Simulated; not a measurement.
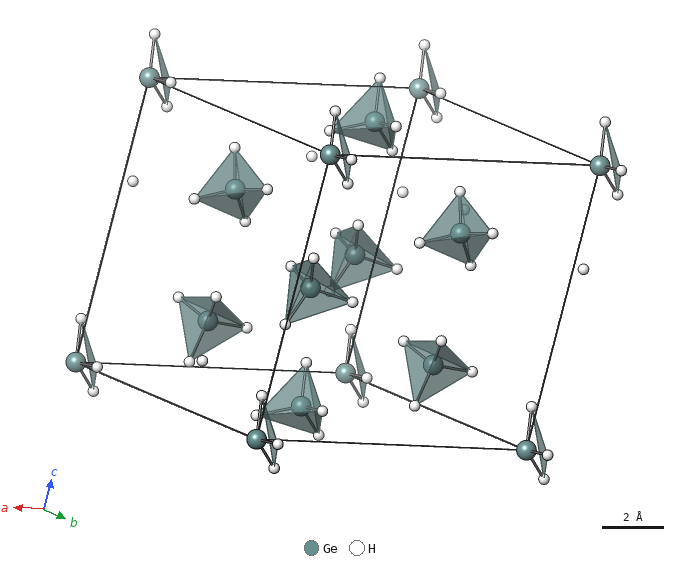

A polyhedral rendering, viewed from a general direction. The parallelepiped is the cell (the run's own, in a reduced setting). Some neighbours outside the box are added.

Size of the cell: a = 9.275 Å, b = 9.275 Å, c = 9.986 Å, α = 104.68°, β = 104.68°, γ = 117.03°.

The composition is Ge8H31.

**Which atoms are bonded to H?**

One Ge at about 1.5 Å.

**What is the topology of the bonding, in broad terms?**

The bonds build separate GeH3 and GeH4 groups.

Starting structure: a structure listed in the Materials Project, repeated into a supercell with a point defect put in. Earlier steps of the study may have refined or changed the cell and positions. It went into a calculation with the program.

At this level of theory the cell isn't at rest (force components up to 2.2 eV/Å), so its distances can differ from those at equilibrium, the more so the softer the solid.

The run behind this (39 atoms in its input) needed 4.2 min of wall time on one thread of Arm Neoverse V1, with a peak memory of 1.3 GiB. The host was shared, and the program was a development build.
